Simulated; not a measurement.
# Single-point calculation of Al8In7Sb16 (charge +1) (part 1 of 2)

- system: Al8In7Sb16 (defect cell, 31 atoms in the cell, total charge +1)
- method: DFT, PBE, plane waves, PAW, spin-polarised

The structure derives from a Materials Project entry. Some settings of this run were made unusual or wrong on purpose. Figures and captions count atoms from 1; the log counts them from 0 in places.

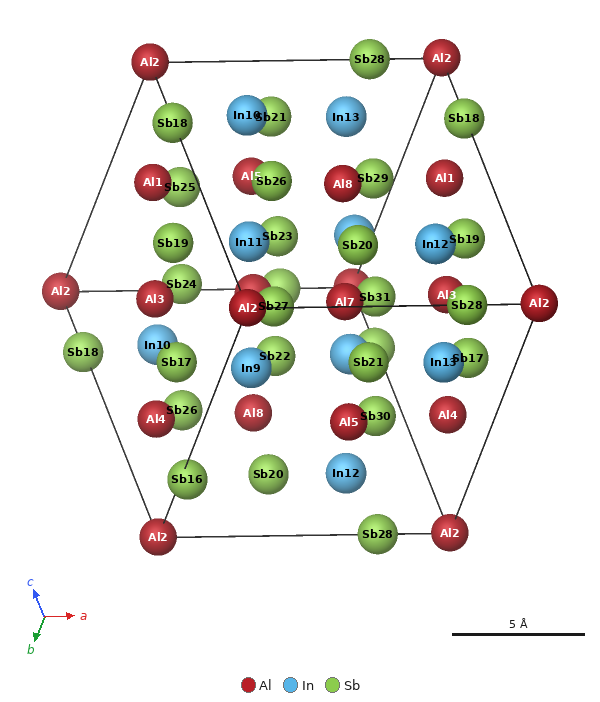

Figure 1. The input geometry (spheres-only view of the cell of the calculation, seen at an oblique angle; atoms are numbered from 1 in the order of the input). An atom can appear more than once, as a periodic image.

Input
```yaml
crystal:
  lattice:
    - [-9.076637343, 0.0, 6.4307108725]
    - [0.0, 9.076637343, -6.4307108725]
    - [0.0, -9.076637343, -6.4307108725]
  atoms:
    - { symbol: Al, position: [0.0006865489, 0.2490969288, 0.7444272087] }
    - { symbol: Al, position: [0.0039988703, 0.0048861456, 1.0067813641] }
    - { symbol: Al, position: [0.0010020421, 0.4943840527, 0.4995085099] }
    - { symbol: Al, position: [0.003964382, 0.7564091918, 0.2550652951] }
    - { symbol: Al, position: [0.4973988225, 0.4974739883, -0.0070291651] }
    - { symbol: Al, position: [0.497680373, 0.742735174, 0.7478586062] }
    - { symbol: Al, position: [0.4944710362, 0.2499917076, 0.2518646452] }
    - { symbol: Al, position: [0.4942910503, 0.0016227816, 0.5002922272] }
    - { symbol: In, position: [0.249140935, 0.5150209558, 0.2339335371] }
    - { symbol: In, position: [0.2490416121, -0.016448562, 0.7653047757] }
    - { symbol: In, position: [0.2491633998, 0.2495448575, 0.499830705] }
    - { symbol: In, position: [0.7177762072, -0.0161627532, 0.2342511947] }
    - { symbol: In, position: [0.7491690443, 0.2497337029, -2.52384e-05] }
    - { symbol: In, position: [0.7491293287, 0.7496432266, 0.4999527792] }
    - { symbol: In, position: [0.7802963078, 0.515140255, 0.7653250049] }
    - { symbol: Sb, position: [0.0445348768, 0.78196195, 0.032209421], spin: 0.5 }
    - { symbol: Sb, position: [0.0006069657, 0.5123192821, 0.2585806207] }
    - { symbol: Sb, position: [0.0005457223, 0.0083554399, 0.7625955627] }
    - { symbol: Sb, position: [-0.0150658608, 0.2438046977, 0.4940357747] }
    - { symbol: Sb, position: [0.4534168685, -0.0136586529, 0.2366496711], spin: 0.5 }
    - { symbol: Sb, position: [0.4976422301, 0.2567737207, 0.0110545881] }
    - { symbol: Sb, position: [0.4976828831, 0.7608633482, 0.5071366685] }
    - { symbol: Sb, position: [0.5133606792, 0.508048495, 0.7583730802] }
    - { symbol: Sb, position: [0.2493216784, 0.7169135059, 0.7630727172], spin: 0.5 }
    - { symbol: Sb, position: [0.2490036366, 0.5125606543, 0.9670676751], spin: 0.5 }
    - { symbol: Sb, position: [0.2490850131, 0.9910185226, 0.5054559854] }
    - { symbol: Sb, position: [0.2493013387, 0.2552233205, 0.2413690839] }
    - { symbol: Sb, position: [0.7451196349, 0.9869531965, 0.9885029484] }
    - { symbol: Sb, position: [0.7531847761, 0.2421885682, 0.7412062297] }
    - { symbol: Sb, position: [0.7450916177, 0.7380511511, 0.2371604778] }
    - { symbol: Sb, position: [0.7533262512, 0.4909424383, 0.4924094665] }
  host:
    lattice:
      - [4.5383186715, 0.0, 0.0]
      - [0.0, 4.5383186715, 0.0]
      - [0.0, 0.0, 6.4307108725]
    atoms:
      - { symbol: Al, position: [0.0, 0.0, 0.0] }
      - { symbol: In, position: [0.5, 0.5, 0.5] }
      - { symbol: Sb, position: [0.0, 0.5, 0.2323865338] }
      - { symbol: Sb, position: [0.5, 0.0, 0.7676134662] }
total_charge: 1
basis:
  ecutwfc: "20 eV"
  xc_grid: 2
kpoints:
  mp_grid: { grid: [2, 2, 2], shift: [0.5, 0.5, 0.5] }
hamiltonian:
  xc: pbe
scf:
  occupations: { method: gaussian, width: 0.02 }
  max_iter: 100
output:
  forces: true
  eigenvalues: true
magnetization:
  spin_polarized: true
```

Machine: 4 threads of AMD EPYC (Zen 5), 32 GiB of memory available, shared host.

Run as:
```bash
dft run input.yaml --threads 4 --pin off --max-ram 10240MiB --backend cpu --events-out ev --progress --plain --runs-dir out
```

What the program printed
```
Warning: basis.ecutwfc = 20 eV is below the records' recommended 420 eV, and the density's cutoff is lower with it unless basis.ecutrho_ratio is high enough to keep the records' density cutoff: compare with a run at a higher cutoff
Engine: dft, x86_64-unknown-linux-gnu
Pseudopotentials: kind: paw
Pseudopotential: Al, paw, valence charge 3, recommended cutoff 420 eV (normal), Al.paw
Pseudopotential: In, paw, valence charge 13, recommended cutoff 420 eV (normal), In.paw
Pseudopotential: Sb, paw, valence charge 15, recommended cutoff 420 eV (normal), Sb.paw
Functional definition: PBE
  parameter kappa = 0.804
  parameter beta = 0.06672455060314922
  exchange = pbe_x(kappa = kappa, mu = beta*pi^2/3)
  correlation = pbe_c(beta = beta)
Crystal: 31 atoms, lattice volume = 1059.593 Å³
Basis set: ecut = 20 eV, 201 PW (Γ), exchange–correlation on 36×36×36 points (8 copies of the dense FFT grid, shifted against one another)
Bands: 209, of which v1, the nominal top of the filled ones, is band 177 counted from 1 (176 counted from 0)
Symmetry: 1 space group operations
Space group: P1 (ITA 1), of the structure as read, at distance tolerance 1.0e-4 Å
Magnetic group: BNS 1.1 (UNI 1), of the structure as read, at distance tolerance 1.0e-4 Å
k-points: 4 of 8 (time reversal used)
Non-local potential: Al, projectors of the file, l = 0: 2, l = 1: 2, l = 2: 1
Non-local potential: In, projectors of the file, l = 0: 2, l = 1: 2, l = 2: 2, l = 3: 2
Non-local potential: Sb, projectors of the file, l = 0: 2, l = 1: 2, l = 2: 2, l = 3: 2
PAW form: soft (Blöchl's): semilocal exchange-correlation on the pseudo side does not see the compensation charge
PAW one-centre angular grid: Al, 110 points (default); XC on 64 Gauss nodes
PAW one-centre angular grid: In, 590 points (default); XC on 64 Gauss nodes
PAW one-centre angular grid: Sb, 590 points (default); XC on 64 Gauss nodes
Initial density: superposition of atomic densities (chi_scale 0.1, normalization cell)
Starting moments: Σ|m| = 2 μB on 4 of 31 sites
Initial wavefunctions: pseudopotential atomic-orbital guess
Functional: x = pbe(κ = 0.804, μ = 0.2195149727645171), c = pbe(β = 0.06672455060314922)
SCF iter   1: F=—  HF=-137192.975872 eV  |F-HF|=—  |Δ(HF+E_count)|=         —  Δρ=4.84e-1 (↑4.84e-1 ↓4.77e-1)  dr2=1.49e4  dr2_m=5.89e-1  M=0.152 μB ∫|m|=0.188 μB  β_m=0.30  ethr=3.10e-3  ⟨swp⟩=1.0  Hψ=1686  notcnv=0
preconditioner: auto → none  [metal: Δε(μ)=0.015 eV  Ē_g=10.210 eV  σ=0.020 eV  W_gap=0.40  n_scr=200 (ndim 8)  ℏωp=21.5 eV  f_vac=0.369  D(μ)=19.23/eV (n_scr^D=86)  sad-step TF]
SCF iter   2: F=—  HF=-134571.868451 eV  |F-HF|=—  |Δ(HF+E_count)|=    2.62e3  Δρ=3.94e-1 (↑3.94e-1 ↓3.90e-1)  dr2=1.05e4  dr2_m=2.84e-1  M=0.454 μB ∫|m|=0.459 μB  β_m=0.30  ethr=3.10e-3  ⟨swp⟩=1.0  Hψ=1686  notcnv=0
SCF iter   3: F=—  HF=-125429.580957 eV  |F-HF|=—  |Δ(HF+E_count)|=    9.14e3  Δρ=8.89e-2 (↑8.89e-2 ↓8.87e-2)  dr2=6.66e2  dr2_m=1.44e-2  M=0.125 μB ∫|m|=0.180 μB  β_m=0.30  ethr=3.10e-3  ⟨swp⟩=1.5  Hψ=3134  notcnv=0
SCF iter   4: F=—  HF=-125518.220478 eV  |F-HF|=—  |Δ(HF+E_count)|=    8.86e1  Δρ=7.11e-2 (↑7.11e-2 ↓7.09e-2)  dr2=2.61e2  dr2_m=1.83e-3  M=0.003 μB ∫|m|=0.064 μB  β_m=0.30  ethr=3.10e-3  ⟨swp⟩=1.0  Hψ=1686  notcnv=0
SCF iter   5: F=—  HF=-125959.306561 eV  |F-HF|=—  |Δ(HF+E_count)|=    4.41e2  Δρ=1.41e-2 (↑1.41e-2 ↓1.40e-2)  dr2=1.28e1  dr2_m=5.72e-4  M=0.034 μB ∫|m|=0.059 μB  β_m=0.30  ethr=3.10e-3  ⟨swp⟩=1.0  Hψ=1686  notcnv=0
Mixer restart at iter 5: flushing history
spin-set hold released at iteration 5 (site moments contracting): the magnetisation degrees of freedom join the quasi-Newton model from the next iteration; the mixer history was flushed
SCF iter   6: F=—  HF=-125966.740504 eV  |F-HF|=—  |Δ(HF+E_count)|=    7.43e0  Δρ=9.60e-3 (↑9.60e-3 ↓9.56e-3)  dr2=4.39e0  dr2_m=2.91e-4  M=0.014 μB ∫|m|=0.049 μB  β_m=0.47  ethr=3.10e-3  ⟨swp⟩=1.8  Hψ=2318  notcnv=0
SCF iter   7: F=—  HF=-125975.234729 eV  |F-HF|=—  |Δ(HF+E_count)|=    8.49e0  Δρ=5.49e-3 (↑5.49e-3 ↓5.48e-3)  dr2=7.90e0  dr2_m=5.02e-5  M=0.000 μB ∫|m|=0.041 μB  β_m=0.43  ethr=1.24e-3  ⟨swp⟩=1.8  Hψ=2480  notcnv=0
SCF iter   8: F=—  HF=-125975.013397 eV  |F-HF|=—  |Δ(HF+E_count)|=   2.21e-1  Δρ=1.03e-3 (↑1.02e-3 ↓1.03e-3)  dr2=3.58e-1  dr2_m=6.57e-6  M=0.010 μB ∫|m|=0.059 μB  β_m=0.36  ethr=1.24e-3  ⟨swp⟩=1.5  Hψ=1878  notcnv=0
SCF iter   9: F=—  HF=-125974.946792 eV  |F-HF|=—  |Δ(HF+E_count)|=   6.66e-2  Δρ=5.30e-4 (↑5.05e-4 ↓5.30e-4)  dr2=5.63e-2  dr2_m=7.19e-6  M=0.015 μB ∫|m|=0.069 μB  β_m=0.46  ethr=1.01e-4  ⟨swp⟩=1.5  Hψ=1860  notcnv=0
SCF iter  10: F=—  HF=-125974.955919 eV  |F-HF|=—  |Δ(HF+E_count)|=   9.13e-3  Δρ=6.98e-4 (↑6.95e-4 ↓6.98e-4)  dr2=1.29e-1  dr2_m=2.86e-6  M=-0.006 μB ∫|m|=0.060 μB  β_m=0.32  ethr=1.59e-5  ⟨swp⟩=2.0  Hψ=2162  notcnv=0  recentre
SCF iter  11: F=—  HF=-125974.939459 eV  |F-HF|=—  |Δ(HF+E_count)|=   1.65e-2  Δρ=2.63e-4 (↑2.25e-4 ↓2.63e-4)  dr2=1.03e-2  dr2_m=8.77e-6  M=0.015 μB ∫|m|=0.079 μB  β_m=0.35  ethr=1.59e-5  ⟨swp⟩=2.0  Hψ=2080  notcnv=0
SCF iter  12: F=—  HF=-125974.937970 eV  |F-HF|=—  |Δ(HF+E_count)|=   1.49e-3  Δρ=9.55e-5 (↑9.55e-5 ↓4.72e-5)  dr2=1.05e-3  dr2_m=1.39e-5  M=0.010 μB ∫|m|=0.097 μB  β_m=0.32  ethr=2.91e-6  ⟨swp⟩=2.0  Hψ=2194  notcnv=0
SCF iter  13: F=—  HF=-125974.937849 eV  |F-HF|=—  |Δ(HF+E_count)|=   1.21e-4  Δρ=4.64e-5 (↑4.64e-5 ↓4.55e-5)  dr2=1.07e-4  dr2_m=1.54e-5  M=0.013 μB ∫|m|=0.111 μB  β_m=0.37  ethr=2.95e-7  ⟨swp⟩=2.0  Hψ=2274  notcnv=0
SCF iter  14: F=—  HF=-125974.937856 eV  |F-HF|=—  |Δ(HF+E_count)|=   6.98e-6  Δρ=4.88e-5 (↑4.88e-5 ↓3.81e-5)  dr2=2.38e-5  dr2_m=1.73e-5  M=0.017 μB ∫|m|=0.128 μB  β_m=0.45  ethr=3.04e-8  ⟨swp⟩=2.0  Hψ=2105  notcnv=0
SCF iter  15: F=—  HF=-125986.160822 eV  |F-HF|=—  |Δ(HF+E_count)|=    1.12e1  Δρ=8.36e-4 (↑8.36e-4 ↓8.34e-4)  dr2=1.56e-1  dr2_m=1.74e-5  M=0.021 μB ∫|m|=0.106 μB  β_m=0.45  ethr=6.73e-9  ⟨swp⟩=2.0  Hψ=2572  notcnv=0  defer=36
SCF iter  16: F=—  HF=-125986.160717 eV  |F-HF|=—  |Δ(HF+E_count)|=   1.06e-4  Δρ=8.35e-4 (↑8.35e-4 ↓8.33e-4)  dr2=1.56e-1  dr2_m=1.76e-5  M=0.021 μB ∫|m|=0.108 μB  β_m=0.28  ethr=6.73e-9  ⟨swp⟩=1.2  Hψ=1541  notcnv=0  defer=36
SCF iter  17: F=—  HF=-125986.160011 eV  |F-HF|=—  |Δ(HF+E_count)|=   7.05e-4  Δρ=8.29e-4 (↑8.29e-4 ↓8.28e-4)  dr2=1.53e-1  dr2_m=1.83e-5  M=0.021 μB ∫|m|=0.121 μB  β_m=0.16  ethr=6.73e-9  ⟨swp⟩=2.0  Hψ=2011  notcnv=0  defer=36
SCF iter  18: F=—  HF=-125986.159631 eV  |F-HF|=—  |Δ(HF+E_count)|=   3.80e-4  Δρ=8.27e-4 (↑8.27e-4 ↓8.25e-4)  dr2=1.52e-1  dr2_m=1.75e-5  M=0.019 μB ∫|m|=0.111 μB  β_m=0.06  ethr=6.73e-9  ⟨swp⟩=2.0  Hψ=1816  notcnv=0  defer=36
SCF iter  19: F=—  HF=-125986.159856 eV  |F-HF|=—  |Δ(HF+E_count)|=   2.25e-4  Δρ=8.29e-4 (↑8.29e-4 ↓8.27e-4)  dr2=1.52e-1  dr2_m=2.13e-5  M=0.022 μB ∫|m|=0.166 μB  β_m=0.05  ethr=6.73e-9  ⟨swp⟩=2.6  Hψ=2237  notcnv=0  defer=36
SCF iter  20: F=—  HF=-125986.160513 eV  |F-HF|=—  |Δ(HF+E_count)|=   6.57e-4  Δρ=8.36e-4 (↑8.36e-4 ↓8.34e-4)  dr2=1.54e-1  dr2_m=2.56e-5  M=0.023 μB ∫|m|=0.234 μB  β_m=0.04  ethr=6.73e-9  ⟨swp⟩=3.0  Hψ=2449  notcnv=0  defer=36
SCF iter  21: F=—  HF=-125986.161678 eV  |F-HF|=—  |Δ(HF+E_count)|=   1.17e-3  Δρ=8.46e-4 (↑8.46e-4 ↓8.44e-4)  dr2=1.58e-1  dr2_m=2.49e-5  M=0.024 μB ∫|m|=0.226 μB  β_m=0.03  ethr=6.73e-9  ⟨swp⟩=2.0  Hψ=2115  notcnv=0  defer=36
SCF iter  22: F=—  HF=-125986.161316 eV  |F-HF|=—  |Δ(HF+E_count)|=   3.62e-4  Δρ=8.42e-4 (↑8.42e-4 ↓8.41e-4)  dr2=1.57e-1  dr2_m=2.40e-5  M=0.024 μB ∫|m|=0.208 μB  β_m=0.00  ethr=6.73e-9  ⟨swp⟩=2.0  Hψ=1962  notcnv=0  defer=36
SCF iter  23: F=—  HF=-125986.159162 eV  |F-HF|=—  |Δ(HF+E_count)|=   2.15e-3  Δρ=8.22e-4 (↑8.22e-4 ↓8.20e-4)  dr2=1.48e-1  dr2_m=2.45e-5  M=0.024 μB ∫|m|=0.207 μB  β_m=0.01  ethr=6.73e-9  ⟨swp⟩=2.0  Hψ=2250  notcnv=0  defer=36
SCF iter  24: F=—  HF=-125986.156391 eV  |F-HF|=—  |Δ(HF+E_count)|=   2.77e-3  Δρ=7.95e-4 (↑7.95e-4 ↓7.94e-4)  dr2=1.38e-1  dr2_m=2.50e-5  M=0.024 μB ∫|m|=0.205 μB  β_m=0.04  ethr=6.73e-9  ⟨swp⟩=2.9  Hψ=2326  notcnv=0  defer=36
SCF iter  25: F=—  HF=-125986.144831 eV  |F-HF|=—  |Δ(HF+E_count)|=   1.16e-2  Δρ=6.79e-4 (↑6.79e-4 ↓6.78e-4)  dr2=9.62e-2  dr2_m=2.66e-5  M=0.026 μB ∫|m|=0.199 μB  β_m=0.11  ethr=6.73e-9  ⟨swp⟩=4.0  Hψ=3362  notcnv=0  defer=36
SCF iter  26: F=—  HF=-125986.127515 eV  |F-HF|=—  |Δ(HF+E_count)|=   1.73e-2  Δρ=4.58e-4 (↑4.58e-4 ↓4.53e-4)  dr2=3.75e-2  dr2_m=3.05e-5  M=0.049 μB ∫|m|=0.203 μB  β_m=0.35  ethr=6.73e-9  ⟨swp⟩=4.0  Hψ=3600  notcnv=0  defer=36
SCF iter  27: F=—  HF=-125986.115621 eV  |F-HF|=—  |Δ(HF+E_count)|=   1.19e-2  Δρ=1.65e-4 (↑1.65e-4 ↓1.36e-4)  dr2=3.24e-3  dr2_m=1.83e-5  M=0.088 μB ∫|m|=0.127 μB  β_m=0.33  ethr=6.73e-9  ⟨swp⟩=1.9  Hψ=2253  notcnv=0  defer=35
SCF iter  28: F=—  HF=-125986.115269 eV  |F-HF|=—  |Δ(HF+E_count)|=   3.52e-4  Δρ=1.07e-4 (↑9.09e-5 ↓1.07e-4)  dr2=1.25e-3  dr2_m=2.28e-5  M=0.120 μB ∫|m|=0.173 μB  β_m=0.32  ethr=6.73e-9  ⟨swp⟩=3.0  Hψ=3076  notcnv=0  defer=35
SCF iter  29: F=—  HF=-125986.115127 eV  |F-HF|=—  |Δ(HF+E_count)|=   1.42e-4  Δρ=6.98e-5 (↑6.98e-5 ↓4.90e-5)  dr2=2.41e-4  dr2_m=1.67e-5  M=0.129 μB ∫|m|=0.168 μB  β_m=0.33  ethr=6.73e-9  ⟨swp⟩=3.0  Hψ=2619  notcnv=0  defer=35
SCF iter  30: F=—  HF=-125986.115127 eV  |F-HF|=—  |Δ(HF+E_count)|=   4.38e-8  Δρ=5.40e-5 (↑5.40e-5 ↓4.40e-5)  dr2=6.35e-5  dr2_m=1.94e-5  M=0.159 μB ∫|m|=0.185 μB  β_m=0.33  ethr=6.73e-9  ⟨swp⟩=2.0  Hψ=2246  notcnv=0  defer=35
SCF iter  31: F=—  HF=-125986.115168 eV  |F-HF|=—  |Δ(HF+E_count)|=   4.05e-5  Δρ=4.72e-5 (↑4.71e-5 ↓4.72e-5)  dr2=4.80e-6  dr2_m=2.13e-5  M=0.188 μB ∫|m|=0.205 μB  β_m=0.55  ethr=6.73e-9  ⟨swp⟩=2.0  Hψ=2045  notcnv=0  defer=35
SCF iter  32: F=—  HF=-125986.115265 eV  |F-HF|=—  |Δ(HF+E_count)|=   9.75e-5  Δρ=5.69e-5 (↑5.32e-5 ↓5.69e-5)  dr2=1.25e-5  dr2_m=2.89e-5  M=0.244 μB ∫|m|=0.248 μB  β_m=0.78  ethr=1.36e-9  ⟨swp⟩=3.0  Hψ=2336  notcnv=0  defer=35
SCF iter  33: F=—  HF=-125986.115465 eV  |F-HF|=—  |Δ(HF+E_count)|=   2.00e-4  Δρ=6.84e-5 (↑6.81e-5 ↓6.84e-5)  dr2=3.76e-5  dr2_m=4.39e-5  M=0.339 μB ∫|m|=0.340 μB  β_m=0.46  ethr=1.36e-9  ⟨swp⟩=3.0  Hψ=2791  notcnv=0  defer=35
SCF iter  34: F=-125986.115951 eV  HF=-125986.115776 eV  |F-HF|=1.75e-4  |Δ(HF+E_count)|=   3.12e-4  Δρ=8.32e-5 (↑8.32e-5 ↓8.30e-5)  dr2=1.82e-5  dr2_m=6.62e-5  M=0.464 μB ∫|m|=0.464 μB  β_m=0.33  ethr=1.36e-9  ⟨swp⟩=3.0  Hψ=3043  notcnv=0  defer=35
SCF iter  35: F=-125986.116412 eV  HF=-125986.116163 eV  |F-HF|=2.49e-4  |Δ(HF+E_count)|=   3.86e-4  Δρ=9.93e-5 (↑9.41e-5 ↓9.93e-5)  dr2=1.84e-5  dr2_m=8.96e-5  M=0.582 μB ∫|m|=0.582 μB  β_m=0.90  ethr=1.36e-9  ⟨swp⟩=3.0  Hψ=3043  notcnv=0  defer=35
SCF iter  36: F=-125986.116205 eV  HF=-125986.115975 eV  |F-HF|=2.30e-4  |Δ(HF+E_count)|=   1.87e-4  Δρ=9.57e-5 (↑9.57e-5 ↓9.21e-5)  dr2=1.79e-5  dr2_m=8.50e-5  M=0.523 μB ∫|m|=0.523 μB  ethr=1.36e-9  ⟨swp⟩=1.0  Hψ=4448  notcnv=0
Mixer restart at iter 36: flushing history
iteration 36: the SCF's residuals had fallen too slowly under its mixing. It goes on by minimising its free energy, and can end on another state than longer mixing would; under `scf.algorithm: density_mixing` no SCF does so, but by `scf.convergence.dm_fallback`
SCF iter  37: F=—  HF=-125986.117559 eV  |F-HF|=—  |Δ(HF+E_count)|=   1.58e-3  Δρ=9.85e-6 (↑9.27e-6 ↓9.85e-6)  dr2=2.40e-5  dr2_m=2.42e-7  M=0.876 μB ∫|m|=0.877 μB  ethr=1.36e-9  ⟨swp⟩=1.0  Hψ=3390  notcnv=0
SCF iter  38: F=—  HF=-125986.117555 eV  |F-HF|=—  |Δ(HF+E_count)|=   3.35e-6  Δρ=4.20e-6 (↑4.20e-6 ↓3.09e-6)  dr2=4.07e-6  dr2_m=1.79e-8  M=0.877 μB ∫|m|=0.878 μB  ethr=1.36e-9  ⟨swp⟩=1.0  Hψ=3508  notcnv=0
SCF iter  39: F=—  HF=-125986.117555 eV  |F-HF|=—  |Δ(HF+E_count)|=   7.43e-7  Δρ=9.72e-7 (↑9.20e-7 ↓9.72e-7)  dr2=2.09e-7  dr2_m=2.80e-9  M=0.879 μB ∫|m|=0.880 μB  ethr=1.15e-9  ⟨swp⟩=1.0  Hψ=3376  notcnv=0
SCF iter  40: F=-125986.117555 eV  HF=-125986.117555 eV  |F-HF|=1.14e-8  |Δ(HF+E_count)|=   4.07e-8  Δρ=2.48e-7 (↑2.48e-7 ↓2.43e-7)  dr2=1.31e-8  dr2_m=2.51e-10  M=0.879 μB ∫|m|=0.880 μB  ethr=2.82e-11  ⟨swp⟩=1.0  Hψ=3376  notcnv=0
SCF iter  41: F=-125986.117555 eV  HF=-125986.117555 eV  |F-HF|=1.14e-8  |Δ(HF+E_count)|=    0.00e0  Δρ=2.48e-7 (↑2.48e-7 ↓2.43e-7)  dr2=1.31e-8  dr2_m=2.51e-10  M=0.879 μB ∫|m|=0.880 μB  ethr=3.70e-12  ⟨swp⟩=1.0  Hψ=3464  notcnv=0
SCF 1 converged in 41 iterations: F = -125986.117555 eV  dr2 = 1.31e-8
  greatest PAW one-centre occupation: 0.756 electrons in one spin orbital (limit 2), on the Sb atom at site 18 (counted from 0), in its partial waves of l = 0
```

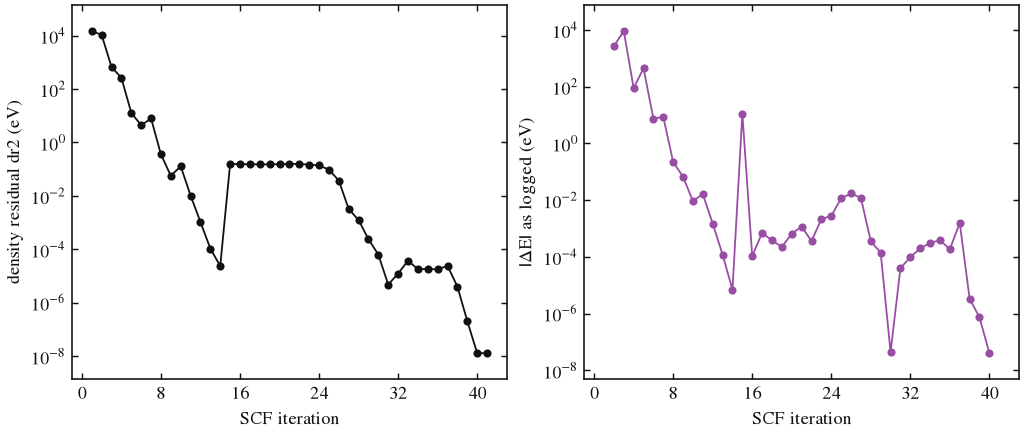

Figure 2. Convergence of the self-consistent field: density residual dr2 and size of the energy change against the SCF iteration. The residual falls unevenly and jumps up by a factor of two or more 4 times on the way down.

```
at 2 of the mixer's solves, the last at iteration 34, it left a direction of its history that read negative out of its fit and stepped the other way along it
SCF converged after 41 iterations
Magnetization: 0.8789 μB (177.4395 up, 176.5605 down)
Absolute magnetization: 0.8801 μB (∫|ρ↑−ρ↓|, with the PAW one-centre terms)
Spin contamination: 0.0005 ħ² per cell (⟨S²⟩ above its minimum at these occupations)
```

Run time: the run behind this (31 atoms in its input) took 11 s on 4 threads of AMD EPYC 9R45 (Zen 5). The machine was shared, so the time is rough. The program was a development build.
